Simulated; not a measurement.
Ge₁₆H₃CF (slab)

The calculation's input:

```
crystal:
  lattice:
    - [8.0601468051, 0.0, 0.0]
    - [0.0, 5.6993844632, 0.0]
    - [0.0, 0.0, 25.7964101038]
  atoms:
    - { symbol: Ge, position: [0.25, 0.0, 0.3101206706] }
    - { symbol: Ge, position: [0.75, 0.0, 0.3101206706] }
    - { symbol: Ge, position: [0.5, 0.25, 0.3101206706] }
    - { symbol: Ge, position: [0.0, 0.25, 0.3101206706] }
    - { symbol: Ge, position: [0.5, 0.5, 0.3882337372] }
    - { symbol: Ge, position: [0.0, 0.5, 0.3882337372] }
    - { symbol: Ge, position: [0.75, 0.75, 0.3882337372] }
    - { symbol: Ge, position: [0.25, 0.75, 0.3882337372] }
    - { symbol: Ge, position: [0.75, -0.0021244946, 0.469081072] }
    - { symbol: Ge, position: [0.25, -0.0021244946, 0.469081072] }
    - { symbol: Ge, position: [0.0, 0.2521244946, 0.469081072] }
    - { symbol: Ge, position: [0.5, 0.2521244946, 0.469081072] }
    - { symbol: Ge, position: [0.0, 0.4985261277, 0.547738718] }
    - { symbol: Ge, position: [0.5, 0.4985261277, 0.547738718] }
    - { symbol: Ge, position: [0.25, 0.7514738723, 0.547738718] }
    - { symbol: Ge, position: [0.75, 0.7514738723, 0.547738718] }
    - { symbol: C, position: [-0.1254865161, 0.545306748, 0.6500707863] }
    - { symbol: F, position: [-0.1254865161, 0.545306748, 0.7036247496] }
    - { symbol: H, position: [0.0, 0.4985261277, 0.6357354583] }
    - { symbol: H, position: [-0.2168720445, 0.4150245342, 0.6357354583] }
    - { symbol: H, position: [-0.1595769595, 0.7223788283, 0.6357354583] }
basis:
  ecutwfc: 420
kpoints:
  mp_grid: { grid: [3, 4, 1] }
hamiltonian:
  xc: pbe
  dispersion: d3bj
scf:
  occupations: { method: gaussian, width: 0.1 }
output:
  forces: true
  eigenvalues: true
  write_density: true
  write_potential: true
  elf: true
  volumetric_format: npy
relax:
  adjacent_minimum: "off"
  f_tol: 0.04
  max_steps: 100
  constraints: [{ sites: [0, 1, 2, 3, 4, 5, 6, 7] }]
efield:
  axis: 3
  dipole_correction: true
  ramp_width: 0.04
```

Launched as:

```sh
dft run input.yaml --threads 4 --pin off --max-ram 10240MiB --backend cpu --events-out ev --progress --plain --runs-dir out
```

The fields are those of the run's last geometry, not of the input's.

All numbers below come from DFT PBE+D3(BJ), scalar-relativistic, plane waves, PAW.

In a PAW calculation such maps are meaningful between the atoms, not at the nuclei.

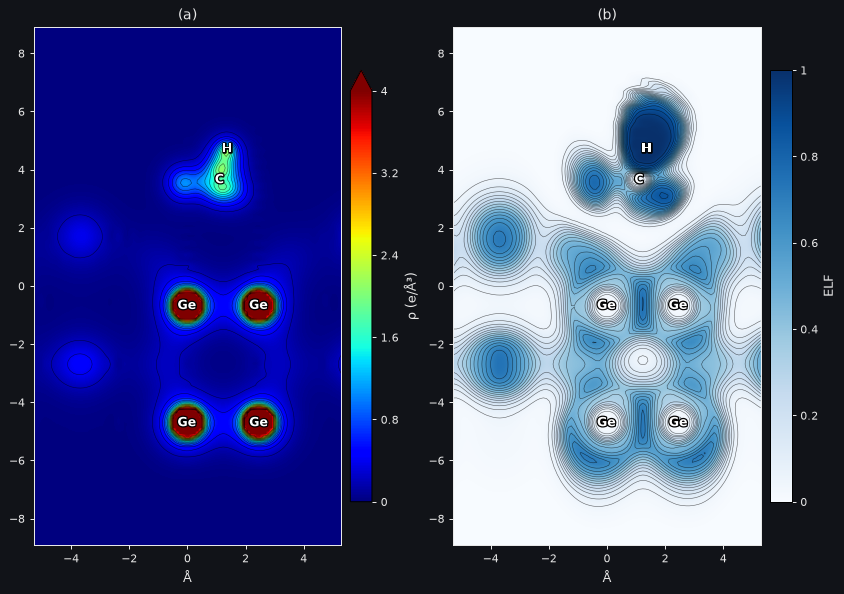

Figure 1. (a) valence pseudo-density; (b) ELF on the (11̄0) plane of the calculation cell, a cut from vacuum to vacuum.

### What does the map show?

- The section cuts through Ge, C and H sites.
- Atoms just off the plane (F, 0.7 Å away) can leave unmarked features too.
- C–H (1.10 Å): ρ is about 2 e/Å³ halfway; the ELF climbs to about 1 towards the hydrogen, as it does in any bond to H (an ordinary covalent bond to hydrogen).
- Ge–Ge (2.47 Å): ρ at the midpoint is about 0.48 e/Å³; the ELF peaks at about 0.70 between the atoms.
- The density dies away to nearly zero in the vacuum.

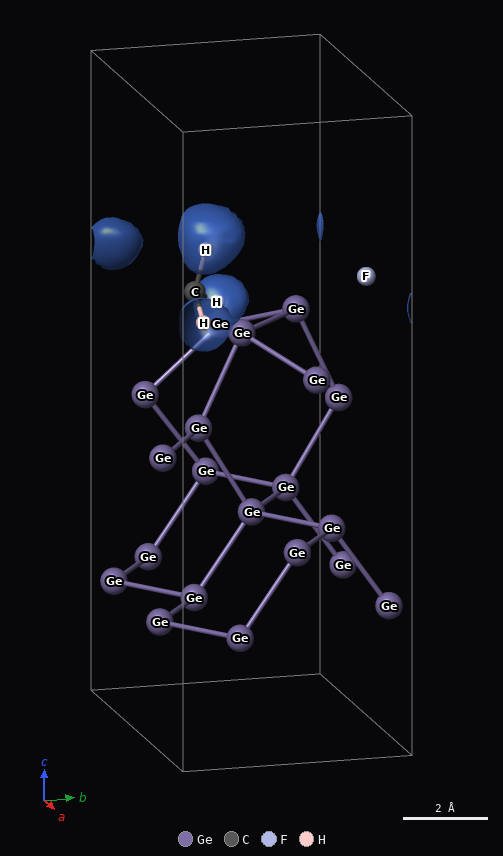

Figure 2. Isosurface of the ELF at 0.9 (blue), seen slightly off an axis. Core shells and regions of very low density are left out. Sticks mark near contacts.

### Describe the localisation domains.

The surface consists of three regions around hydrogen nuclei, counted in one cell of 21 atoms. Counts are for one cell; the picture repeats the cell along the surface. Profiles from the grid: C–F (1.41 Å): the ELF peaks at about 0.80 between the atoms.

### Does the calculation give a band gap?

It has no gap at the Fermi level in this calculation.

Cost: the PBE+D3(BJ) relaxation behind this (21 atoms in its input) took 12 min on 4 threads of Intel Xeon 6975P-C (Granite Rapids), with a peak memory of 3.7 GiB. The host was shared with other jobs. The program was a development build.
